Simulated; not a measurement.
Single-point calculation of AlAs (part 2 of 2)

The same run, continued: AlAs (slab, 8 atoms in the cell); DFT PBE, scalar-relativistic, plane waves, PAW, spin-polarised; cutoff 420 eV, 7×7×1 k-mesh, Gaussian smearing of 0.05 eV, collinear spins. The structure derives from an entry of the Crystallography Open Database. It belongs to a series of runs on one base structure; here: spin: collinear.

Geometry of the input (Å; fractional positions):
```
4.0500  0.0000  0.0000
0.0000  4.0500  0.0000
0.0000  0.0000  25.0233
As 0.0000  0.5000  0.2997
Al 0.5000  0.5000  0.3569
As 0.5000  0.0000  0.4142
Al 0.0000  0.0000  0.4714
As 0.0000  0.5000  0.5286
Al 0.5000  0.5000  0.5858
As 0.5000  0.0000  0.6431
Al 0.0000  0.0000  0.7003
```

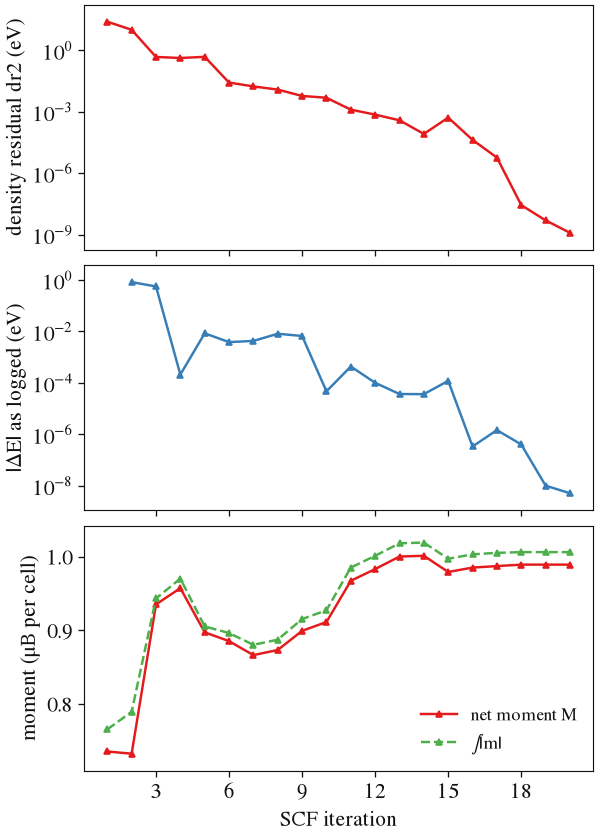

Figure 1. Convergence of the self-consistent field: density residual dr2, size of the energy change and magnetic moment against the SCF iteration. The residual comes down, with one marked jump up, by a factor of about 6, at step 15. The net moment goes from 0.7 to 1.0 μB per cell.

```
WARN: The output density's exchange-correlation potential varies sharply where the density is thin. Do not read a vacuum level from v_tot or v_xc, or from such a field of the output density. On a cell that repeats whose density bears no net charge and no dipole along the vacuum's axis use v_es (v_loc + v_h of the components); under efield.dipole_correction with no amplitude use v_es + v_field, which holds any external_charges[].barrier, or the levels of the report's work_function block, which leave it out; under a non-zero efield.amplitude the vacuum is tilted and has no level; on a cell that repeats and bears such a dipole with no correction it is tilted too, and efield.dipole_correction with no amplitude gives each side of its ramp a level where efield: is served; in a cell that repeats whose density bears a net charge (total_charge, or a fill off its count) it is curved and has none; of a slab under crystal.periodic whose density bears no net charge use v_es, which has a level on each side, short of where the two are joined; of another it falls or rises all the way out and has none; of a slab beside external_charges read slab_vacuum_level instead, which it has where they leave it neutral. The grid or the basis barely resolves most such structure, and the values can differ between equally converged runs; as a rule a tighter scf.convergence.dr2_threshold does not remove it. Where the density itself ripples (under the LDA too) a higher basis.ecutwfc lessens it. The files hold the spikes' plane waves up to the density's cutoff. Files: v_tot_of_output_density and the like, and their columns of v_z.tsv (output.write_potential); v_xc_of_output_density and the like, and their columns of v_comp_z.tsv (output.write_potential_components). Measured: with its Gaussian average of σ = 0.25 Å subtracted twice, the exchange-correlation potential is over 0.1 eV at 208 of the grid points where the equally averaged density (valence and model cores) is under 1e-3 e/Å³, and 0.223 eV at the most among them, at an averaged density of 1.3e-8 e/Å³. The input density's (outcome.potential() and, of a run that writes arrays, v_tot and v_xc) is over 0.1 eV, so measured, at 58 points of its own thin density, 0.316 eV at the most. See output.write_potential in the manual, Limitations
SCF converged after 20 iterations
Magnetization: 0.9885 μB (36.4943 up, 35.5057 down)
Absolute magnetization: 1.0050 μB (∫|ρ↑−ρ↓|, with the PAW one-centre terms)
Spin contamination: 0.0266 ħ² per cell (⟨S²⟩ above its minimum at these occupations)
Per-site moments (μB) at R_I (Å): [(0.07512018072088197, 1.023053348229924), (-0.0007643817120578291, 1.0230533476339758), (0.011965531876485651, 1.0230533476339758), (0.006787758467291533, 1.0230533482299242), (0.016558367733104342, 1.023053348229924), (0.016987633828774933, 1.0230533476339758), (0.08364898262668635, 1.0230533476339758), (0.13447397834522454, 1.023053348229924)]
Free energy (F): -21574.517511 eV
Harris-Foulkes:  -21574.517511 eV  (|F-HF|=1.12e-9)
Internal energy: -21574.511456 eV  (E = F + TS)
E sigma→0 (E₀):  -21574.514484 eV
Entropy (-TS):   -0.006055 eV (-0.757 meV/atom)
Fermi energy:    0.070243 eV
Dipole field:    D = 0.065698 V/Å  (p = 0.149024 e·Å, saw-weighted, corrected)
Work function:   Φ+ = 4.4459 eV   Φ− = 6.0899 eV
Levels:          The Fermi level and band energies are counted from a zero that moves with the ramp; work functions are not
--- Per-component energies (eV) ---
  E_band       = -1533.154213
  E_kinetic    = 496.555327
  E_local      = -44345.368861  (includes V_loc(G=0)·N_el)
  E_nonlocal   = -2640.060966
  E_hartree    = 22232.994799
  E_xc         = -470.272602
  E_vxc        = -425.299518  (∫ρ·V_xc dr)
  E_paw        = -9210.490392  (= ΣΔE_a)
  E_vpaw       = 912.763752  (= ΣTr[D̂ρ^β])
  E_aug_tail   = 0.000026  (compensation charges beyond the density's cutoff)
  E_efield     = 0.004895  (sawtooth field / dipole correction)
  E_vefield    = 2.267559  (∫n·V_field dr)
  E_ewald      = 12362.126317
  E_smearing   = -0.006055  (= −TS)
  E_closure    = 0.000000  (closes the sum)
  Σ components = -21574.517511   (vs F -21574.517511, Δ=0.00e0)
--- Forces (eV/Å), atoms counted from 1 ---
  atom   1  As     0.00000000     0.00000000     0.10094581
  atom   2  Al     0.00000000     0.00000000    -0.30012109
  atom   3  As     0.00000000     0.00000000     0.38948498
  atom   4  Al     0.00000000     0.00000000    -0.36017011
  atom   5  As     0.00000000     0.00000000     0.28124387
  atom   6  Al     0.00000000     0.00000000    -0.33915467
  atom   7  As     0.00000000     0.00000000     0.06064635
  atom   8  Al     0.00000000     0.00000000     0.16712730
  max |Σ_I F_I| component: 2.43e-6 eV/Å
--- Stress (GPa, compression-positive) ---
       -0.198818       0.000000       0.000000
        0.000000      -0.602983       0.000000
        0.000000       0.000000       0.201886
  P = ⅓ Tr σ = -0.2000 GPa (-2.000 kbar)
--- Band table (eV; the first three rows and the last of 32) ---
  k-point 0 ↑: bands = ["-35.1992", "-35.1969", "-35.1958", "-35.1754", "-35.1646", "-34.8368", "-34.8346", "-34.8227", "-34.8180", "-34.8163", "-34.4487", "-34.4437", "-34.4373", "-34.4298", "-34.4243", "-34.4169", "-34.3701", "-34.3676", "-34.2028", "-34.1964", "-12.0316", "-11.3493", "-10.6523", "-9.5334", "-5.5358", "-4.1946", "-2.6297", "-2.4207", "-2.4052", "-1.7150", "-1.6573", "-0.9981", "-0.9219", "-0.8343", "-0.0358", "0.0514", "1.0935", "1.2525", "1.7791", "2.2130", "2.5753", "2.9499", "3.2875", "3.3945", "3.7338"]
  k-point 1 ↑: bands = ["-35.1993", "-35.1969", "-35.1958", "-35.1753", "-35.1646", "-34.8368", "-34.8346", "-34.8228", "-34.8180", "-34.8161", "-34.4487", "-34.4437", "-34.4374", "-34.4296", "-34.4241", "-34.4169", "-34.3702", "-34.3676", "-34.2028", "-34.1964", "-11.9179", "-11.2551", "-10.5913", "-9.5153", "-5.4393", "-4.3707", "-3.2993", "-2.7688", "-2.3157", "-2.1051", "-1.6463", "-1.6337", "-0.9569", "-0.3917", "-0.0487", "-0.0392", "0.6227", "1.5233", "2.2918", "2.4008", "2.8492", "3.1744", "3.3942", "3.7589", "4.2092"]
  k-point 2 ↑: bands = ["-35.1994", "-35.1967", "-35.1958", "-35.1749", "-35.1647", "-34.8368", "-34.8345", "-34.8229", "-34.8182", "-34.8157", "-34.4486", "-34.4437", "-34.4375", "-34.4292", "-34.4235", "-34.4170", "-34.3703", "-34.3677", "-34.2028", "-34.1964", "-11.6117", "-11.0223", "-10.4633", "-9.4979", "-5.3670", "-4.8952", "-4.2067", "-3.5875", "-2.7114", "-2.0324", "-1.8221", "-1.4381", "-0.8812", "-0.5317", "-0.2331", "-0.0733", "0.1194", "1.1484", "2.1083", "2.5909", "3.0588", "3.2993", "4.4382", "4.5500", "4.6866"]
  k-point 15 ↓: bands = ["-35.1820", "-35.1747", "-35.1719", "-35.1586", "-35.1521", "-34.8330", "-34.8290", "-34.8200", "-34.8152", "-34.8125", "-34.4450", "-34.4389", "-34.4351", "-34.4216", "-34.4163", "-34.4006", "-34.3489", "-34.3460", "-34.1984", "-34.1907", "-10.5868", "-10.2838", "-9.8584", "-8.8373", "-5.6479", "-5.2635", "-4.9428", "-4.6507", "-3.3519", "-3.1062", "-2.6798", "-2.6021", "-2.2691", "-1.9274", "-0.4432", "-0.2857", "0.2138", "0.5293", "2.0624", "2.6131", "2.9116", "3.1944", "4.1095", "4.3768", "4.6435"]
--- Löwdin populations: 8 sites ---
  site symbol       q [e]    m [muB]
     0     As     15.1287     0.1907
     1     Al      2.6762    -0.0021
     2     As     15.2999     0.0216
     3     Al      2.6198     0.0136
     4     As     15.3149     0.0295
     5     Al      2.6249     0.0500
     6     As     15.3207     0.1244
     7     Al      2.7699     0.5496
  spilling = 0.003402 (of n_electrons = 72.000000)
```

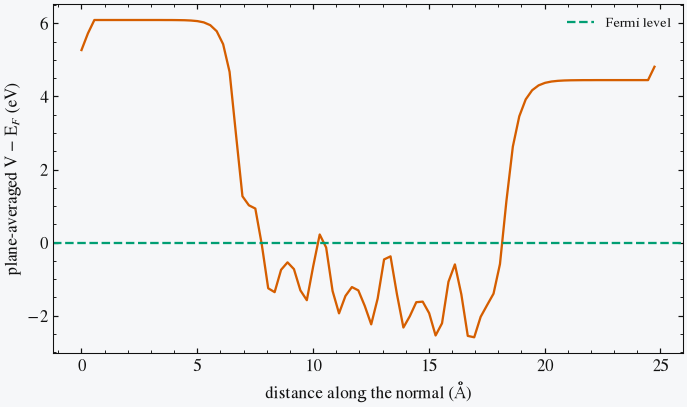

Figure 2. Plane average of the electrostatic potential energy of an electron across the cell, from the Fermi level. The vacuum level lies 4.45 eV above the Fermi level on the upper side and 6.09 eV on the lower.

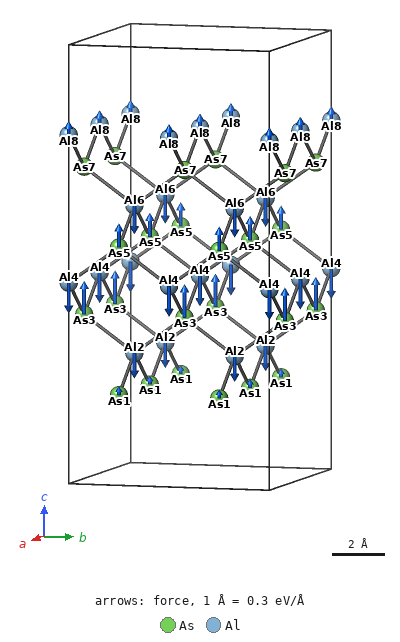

Figure 3. Forces on the atoms as blue arrows (ball-and-stick view of the 2 × 2 repeat of the cell, with the vacuum cut short, seen slightly off an axis; atoms are numbered from 1 in the order of the input). The largest act on As3 (0.39 eV/Å); Al4 (0.36 eV/Å); Al6 (0.34 eV/Å); Al2 (0.30 eV/Å), among others. The geometry is not a stationary point of this energy.

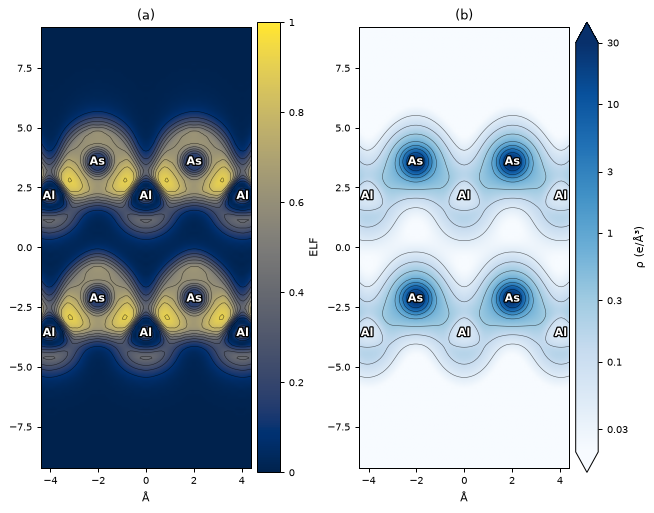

Figure 4. (a) electron localisation function; (b) valence pseudo-density on the (100) plane of the calculation cell, a cut from vacuum to vacuum. Atoms in the plane: Al and As. Al–As (2.48 Å): the density is about 0.45 e/Å³ at the midpoint; the ELF peaks at about 0.90 between the atoms (localised, shared-pair bonding). The density dies away to nearly zero in the vacuum. Core electrons are frozen (PAW), so the fields are smoothed inside the atomic spheres.

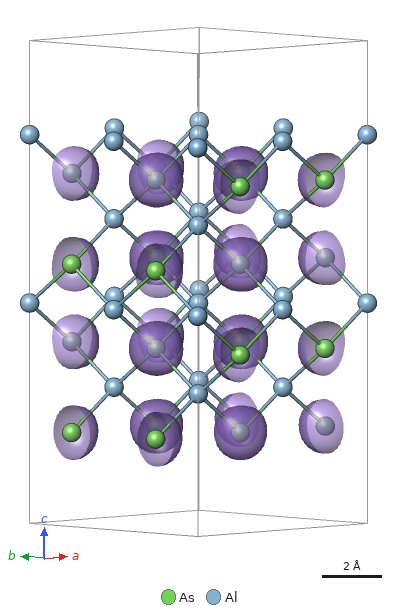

Figure 5. Isosurface of the valence charge density (pseudo) at 0.6 e/Å³ (purple), seen at an oblique angle. Sticks mark near contacts. At this value the density breaks into separate islands; it holds about 65 % of the electrons treated as valence. It is pinched off along the Al–As (2.48 Å) contacts. On the grid the lowest density along these lines, outside the cores, is 0.35 e/Å³ (Al–As, 2.48 Å).

Run time: the PBE single point behind this (8 atoms in its input) took 2.1 min of wall time on one thread of Intel Xeon Platinum 8259CL (Skylake/Cascade Lake), with a peak memory of 0.86 GiB. Launch command: `dft run input.yaml --threads 1 --pin off --max-ram 2560MiB --backend cpu --events-out ev --progress --plain --runs-dir out`. The host was shared, and the program was a development build.
